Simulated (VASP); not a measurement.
**AlN: 7 runs along one coordinate**

System: AlN (P6₃mc, 4 atoms in the cell).
Method: Kohn-Sham DFT of a periodic cell, PBE, VASP PAW PBE potentials, recommended, no spin polarisation (VASP 6.6.1).

The 7 runs differ only in the geometry, by an even scaling of the cell at fixed fractional positions. The structure derives from an entry of the Crystallography Open Database.

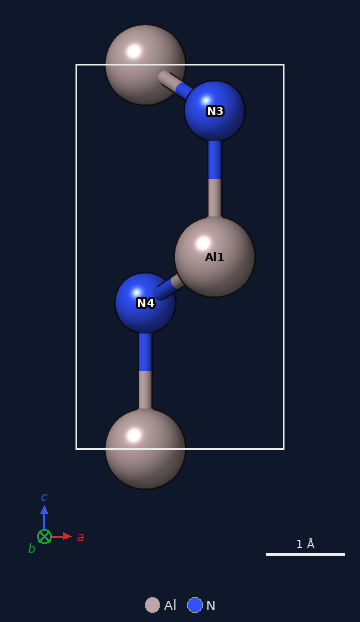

Figure 1. The structure of run 4 (ball-and-stick view of the cell of the calculation, along the b axis; atoms are numbered from 1 in the order of the input).

### INCAR of run 4
```
ALGO = Normal
EDIFF = 1E-7
ENCUT = 520
GGA = PE
ISIF = 2
ISMEAR = -1
LASPH = T
LCHARG = T
LELF = T
LREAL = F
LVHAR = T
LWAVE = F
NBANDS = 16
NELM = 80
PREC = Accurate
SIGMA = 0.05
```

### KPOINTS of run 4
```
k-points
0
Gamma
  10 10 6
```

### POSCAR of run 4
```
AlN
1.0
    3.1130000000      0.0000000000      0.0000000000
   -1.5565000000      2.6959370820      0.0000000000
    0.0000000000      0.0000000000      4.9810000000
Al N
2 2
Direct
    0.6666666667      0.3333333333      0.5000000000
    0.3333333333      0.6666666667      0.0000000000
    0.6666666667      0.3333333333      0.8800000000
    0.3333333333      0.6666666667      0.3800000000
```

Command:
```bash
cat potpaw_PBE.64/Al/POTCAR potpaw_PBE.64/N/POTCAR > POTCAR
mpirun -np 1 vasp_std > vasp.out
```

Run 6 has the same physical settings and fractional positions; its lattice vectors (Å) are:
```
   3.153965    0.000000    0.000000
  -1.576983    2.731414    0.000000
   0.000000    0.000000    5.046547
```

### Results, with one run withheld

| run | volume per atom (Å³) | free energy per atom, from the lowest run given (meV) | pressure (GPa) | gap on the mesh (eV) |
| --- | --- | --- | --- | --- |
| 1 | 9.824 | 42.85 | 17.97 | 4.78 |
| 2 | 10.033 | 22.83 | 12.65 | 4.59 |
| 3 | 10.242 | 9.40 | 7.83 | 4.40 |
| 4 | 10.451 | 1.99 | 3.46 | 4.22 |
| 5 | 10.660 | 0.00 | −0.51 | 4.05 |
| 6 | 10.869 | ? | ? | ? |
| 7 | 11.078 | 10.38 | −7.38 | 3.72 |

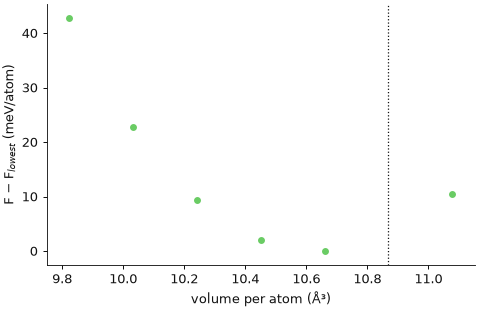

Figure 2. Free energy per atom of the runs given; the dotted line marks run 6.

Estimate the energy of run 6 from the others.

A cubic polynomial in V^(−2/3) (the Birch–Murnaghan form), fitted to the 6 runs given, misses them by at most 0.01 meV per atom. With x = V^(−2/3) − 0.21032 Å⁻², it reads F = 4.2651 + 2414.8 x + 3.3909e+05 x² − 62761 x³ (meV per atom). At run 6 it gives 2.95 meV per atom, and the run itself gives 2.95. The slope of the fit gives a pressure −dF/dV of −4.03 GPa there, and the run prints −4.11 GPa. The two needn't agree exactly: the fit is approximate, and the printed stress carries an error of its own. The fit has its minimum at 10.636 Å³ per atom, where V d²F/dV² gives 194 GPa. Cell shape and fractional positions are held, so this is the stiffness under even scaling; the relaxed bulk modulus wasn't computed. The gap on the mesh goes, without turning, from 4.78 eV in run 1 to 3.72 eV in run 7; run 6 has 3.88 eV. These are gaps of this functional on this mesh, which can miss the band edges; they aren't the measured gap.

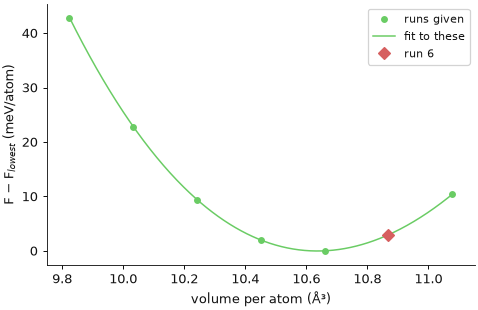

Figure 3. The fit and the withheld run.

### OSZICAR and lines of OUTCAR (run 6)
```
N       E                     dE             d eps       ncg     rms          rms(c)
DAV:   1     0.406672448786E+02    0.40667E+02   -0.72326E+03  1792   0.890E+02
DAV:   2    -0.309106993049E+02   -0.71578E+02   -0.65927E+02  2520   0.186E+02
DAV:   3    -0.343489307332E+02   -0.34382E+01   -0.34299E+01  2200   0.420E+01
DAV:   4    -0.343703258280E+02   -0.21395E-01   -0.21394E-01  2248   0.376E+00
DAV:   5    -0.343706168328E+02   -0.29100E-03   -0.29100E-03  2264   0.439E-01    0.119E+01
DAV:   6    -0.297500077987E+02    0.46206E+01   -0.10700E+01  2168   0.235E+01    0.407E+00
DAV:   7    -0.297793611593E+02   -0.29353E-01   -0.64078E-01  1872   0.563E+00    0.289E+00
DAV:   8    -0.297724224614E+02    0.69387E-02   -0.65069E-02  2016   0.235E+00    0.656E-01
DAV:   9    -0.297668539712E+02    0.55685E-02   -0.12892E-02  2400   0.839E-01    0.258E-01
DAV:  10    -0.297675146989E+02   -0.66073E-03   -0.25022E-03  1928   0.314E-01    0.144E-01
DAV:  11    -0.297674207210E+02    0.93978E-04   -0.19391E-04  2096   0.107E-01    0.359E-02
DAV:  12    -0.297674240087E+02   -0.32877E-05   -0.13008E-05  2016   0.286E-02    0.715E-03
DAV:  13    -0.297674238458E+02    0.16289E-06   -0.48825E-06  2072   0.169E-02    0.545E-03
DAV:  14    -0.297674238406E+02    0.52353E-08   -0.36740E-07  2144   0.515E-03
   1 F= -.29767424E+02 E0= -.29767424E+02  d E =-.219012E-10
[... from OUTCAR:]
  free energy    TOTEN  =       -29.76742384 eV
  energy without entropy =      -29.76742384  energy(sigma->0) =      -29.76742384
 E-fermi :   6.7638     XC(G=0): -10.7373     alpha+bet :-15.2890
  free  energy   TOTEN  =       -29.7674238406 eV
  energy  without entropy=      -29.7674238406  energy(sigma->0) =      -29.76742384
```

Wall time of the runs with 4 atoms in the input: PBE equation of state (6 runs), 14 to 22 s each; PBE single point, 21 s. They ran on one MPI rank of Intel Xeon 6975P-C (Granite Rapids). The times give a sense of scale, and aren't a controlled comparison. The hosts were shared with other jobs.
